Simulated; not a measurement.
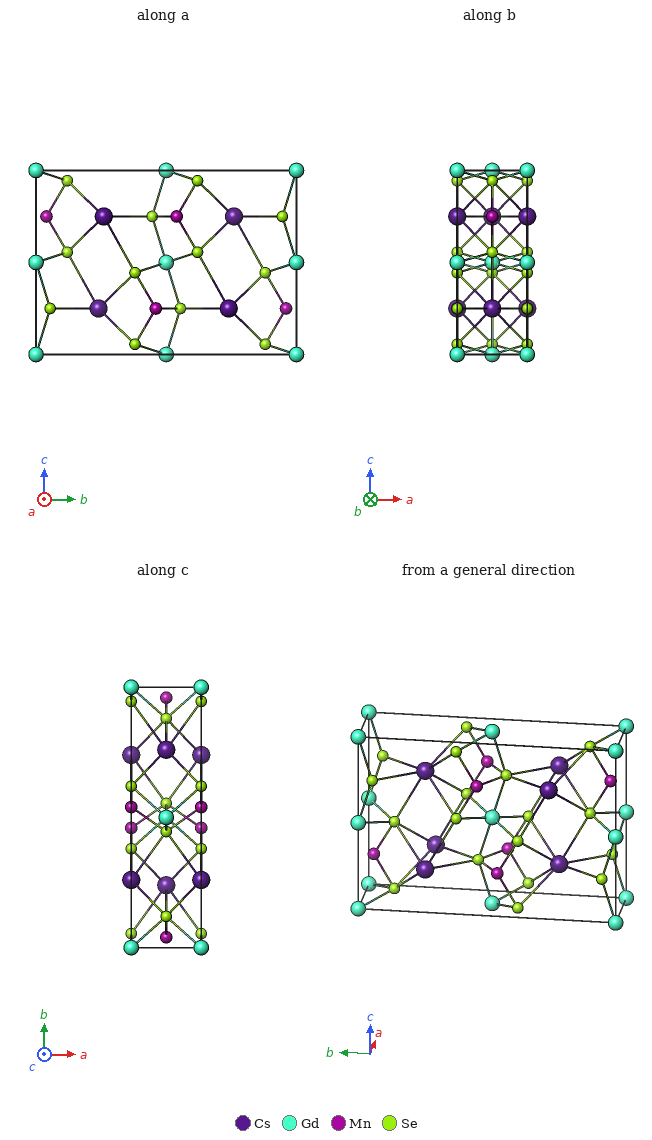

We look at a ball-and-stick model of the crystal along the a axis, along the b axis, along the c axis and from a general direction. The conventional unit cell is drawn as a box.

### Formula?

CsGdMnSe₃. The cell holds 4 Cs, 4 Gd, 4 Mn, 12 Se, counting shared atoms by their share.

### What are the crystal system and the lattice centring?

Base-centred orthorhombic.

### What kind of network do the bonds form?

With all bonds counted the structure is a three-dimensional framework. Leaving out the bonds to Cs, what remains is GdMnSe3 layers parallel to (010).

The starting point was a structure based on an entry of the Crystallography Open Database. Earlier steps of the study, as a rule a relaxation of our own, may have changed the cell and positions, so they can lie some per cent off the listed ones. An electronic-structure calculation with the program was run on it.

Cost: a run of the PBE single point behind this (12 atoms in its input) took 21 s of wall time on 8 threads of Intel Xeon 6975P-C (Granite Rapids), with a peak memory of 2.7 GiB. The host was shared, and the program was a development build.
